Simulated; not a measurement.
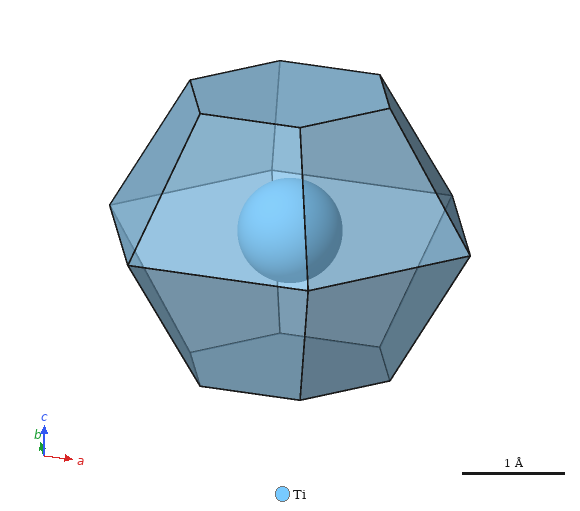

The polyhedron is the computed Voronoi (Dirichlet) cell of the central atom: each face lies in the plane that bisects the line to a neighbour. Central atom: Ti1 (1a) in Ti; faces take the colour of the neighbour behind them. Source: coordinates from a relaxation with the program, DFT r2SCAN, scalar-relativistic, plane waves, PAW.

Ti, space group P6/mmm (No. 191), a = 4.568 Å, b = 4.568 Å, c = 2.825 Å, α = 90.00°, β = 90.00°, γ = 120.00°

```json
{"site": "Ti1", "Wyckoff": "1a", "x": "0.0000", "y": "0.0000", "z": "0.0000"}
{"site": "Ti2", "Wyckoff": "2d", "x": "0.3333", "y": "0.6667", "z": "0.5000"}
```

Q: Which neighbours share a face with the central atom?

A: 14 Ti (100 % of the solid angle).

Q: How many faces does the cell have, and of which kinds?

A: 14 faces, index ⟨0,12,0,2⟩.

Q: What is the volume of this Voronoi cell?

A: 17.5 Å³, against a mean of 17.0 Å³ per atom in this structure.

Timing: a run of the r2SCAN cell relaxation behind this (3 atoms in its input) took 38 s of wall time on one thread of Intel Xeon 6975P-C (Granite Rapids), with a peak memory of 0.68 GiB. The host was shared, and the program was a development build.
